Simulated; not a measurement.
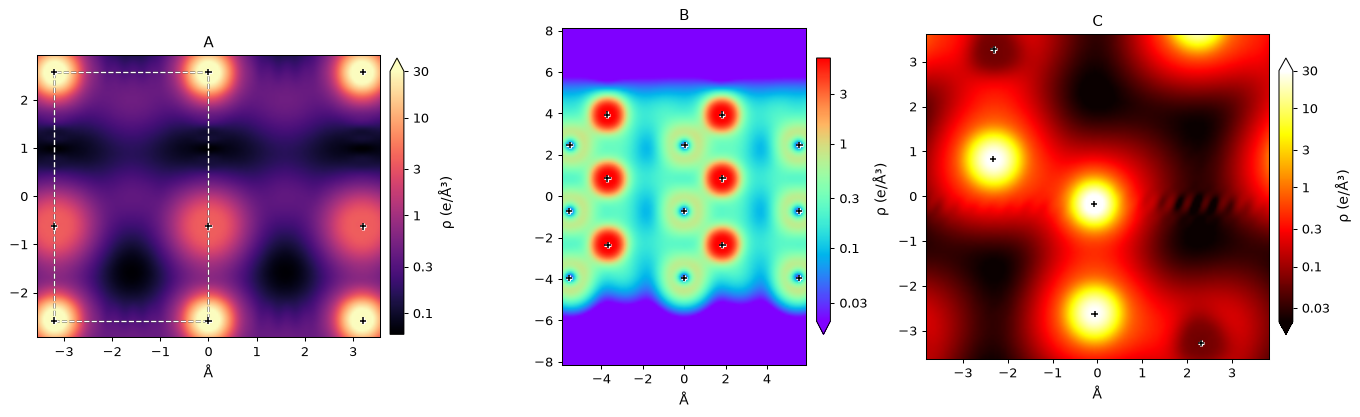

The valence pseudo-density of 3 systems, each on a plane through atoms (crosses mark nuclei in the plane).

Computed with DFT PBEsol, scalar-relativistic, plane waves, PAW.

System 1: MoP (slab), the (110) plane of the calculation cell, a cut from vacuum to vacuum. Not relaxed (largest force 1.1 eV/Å); computed without spin polarisation.

```cif
data_structure
_symmetry_space_group_name_H-M 'P 1'
_symmetry_Int_Tables_number 1
_cell_length_a 3.2062
_cell_length_b 3.2062
_cell_length_c 33.3519
_cell_angle_alpha 90.000
_cell_angle_beta 90.000
_cell_angle_gamma 120.000
_cell_volume 296.92
loop_
_atom_site_label
_atom_site_type_symbol
_atom_site_fract_x
_atom_site_fract_y
_atom_site_fract_z
_atom_site_occupancy
P1 P 0.65725 0.34275 0.22803 1
Mo1 Mo 0.99101 0.00899 0.27584 1
P2 P 0.65706 0.34294 0.32441 1
Mo2 Mo 0.98966 0.01034 0.37183 1
P3 P 0.66070 0.33930 0.42040 1
Mo3 Mo 0.98605 0.01395 0.46441 1
```

System 2: AlGaAs$_{2}$, the (11̄0) plane of the conventional cell. Space group P1; a cell that goes back to a database of computed crystals (as listed there, or changed since), not necessarily the ambient phase.

System 3: GaN, the (100) plane of the conventional cell. Space group P6₃mc; computed pressure about −2 GPa in this cell.

> Which map belongs to which system?

Panel A is system 3, GaN: the plane holds Ga and N. Ga–N (1.96 Å): ρ is about 0.75 e/Å³ halfway. Panel B is system 1, MoP: the plane holds P and Mo. Mo–P (2.33 Å): ρ at the midpoint is about 0.68 e/Å³. Panel C is system 2, AlGaAs$_{2}$: the plane holds Al, Ga and As. Al–As (2.45 Å): ρ at the midpoint is about 0.48 e/Å³.

Wall times: PBEsol cell relaxation (4 atoms), 8.6 s on 4 threads; PBEsol single point (2 runs, 4 to 6 atoms), 12 to 98 s each on 2 to 4 threads. They ran on Intel Xeon Platinum 8124M (Skylake/Cascade Lake). Launch command of the longest: `dft run input.yaml --threads 2 --pin off --max-ram 5120MiB --backend cpu --events-out ev --progress --plain --runs-dir out`. The times give a sense of scale, and aren't a controlled comparison. The hosts were shared with other jobs. The program was a development build.
